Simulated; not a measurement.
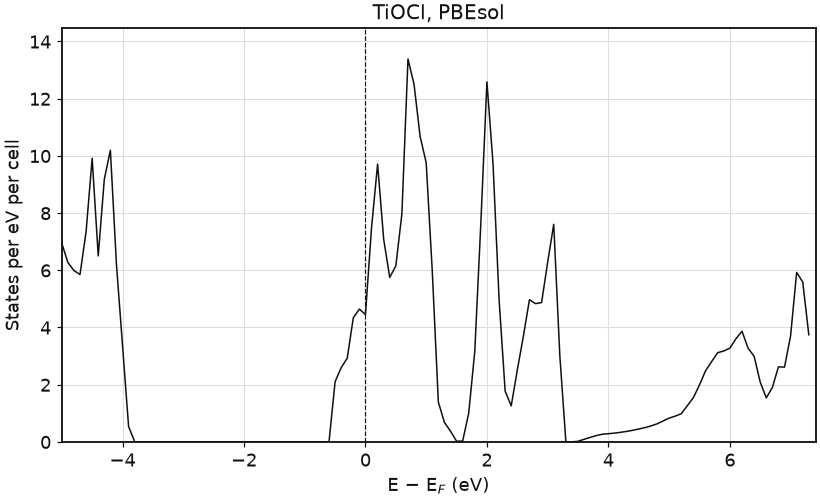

Density of states. Energies are counted from the Fermi level.

Input of the run:

```yaml
crystal:
  lattice:
    - [3.38, 0.0, 0.0]
    - [0.0, 3.79, 0.0]
    - [0.0, 0.0, 8.03]
  atoms:
    - { symbol: Ti, position: [0.5, 0.0, 0.878] }
    - { symbol: Ti, position: [0.0, 0.5, 0.122] }
    - { symbol: Cl, position: [0.0, 0.0, 0.68] }
    - { symbol: Cl, position: [0.5, 0.5, 0.32] }
    - { symbol: O, position: [0.0, 0.0, 0.065] }
    - { symbol: O, position: [0.5, 0.5, 0.935] }
hamiltonian:
  xc: pbesol
  pseudopotentials: { kind: paw }
kpoints:
  mp_grid: { grid: [8, 6, 4] }
scf:
  occupations: { method: fermi_dirac, width: 0.05 }
  n_extra_bands: 15
output:
  forces: true
  stress: true
  eigenvalues: true
  dos: { projected: false, de: 0.05, nscf_kmesh: { grid: [12, 9, 6] } }
```

System: TiOCl, space group Pmmn, 6 atoms in the cell.

Method: PBEsol, built-in PAW, no spin polarisation, no spin-orbit coupling, 8×6×4 k mesh in the self-consistent step, 420 eV cutoff, Fermi-Dirac smearing of 0.05 eV.

What is the density of states at the Fermi level?

It is a metal. The density of states is about 5.3 per eV and cell at the Fermi level (mean within 0.1 eV) and changes fast nearby: within 0.3 eV it runs from 2.9 to 9.7 per eV and cell.

The density of states comes from the program's own step for it, whose mesh and broadening can differ from those of the self-consistent step. The cell's inner coordinates are idealised or old. Semilocal functionals often make such compounds metallic where correlation or magnetic order opens a gap, which also shifts bond lengths. The PAW data sets were made with another functional. The k mesh is thin for a metal, so its Fermi level is uncertain. The k mesh is thin for a density of states, so fine features aren't converged.

The run behind this (6 atoms in its input) took 21 s of wall time on 2 threads of AMD EPYC (Zen 3), with a peak memory of 0.56 GiB. The command was `dft run input.yaml --threads 2 --pin off --max-ram 5632MiB --backend cpu --events-out ev --progress --plain --runs-dir out`. The host was shared with other jobs. The program was a development build.
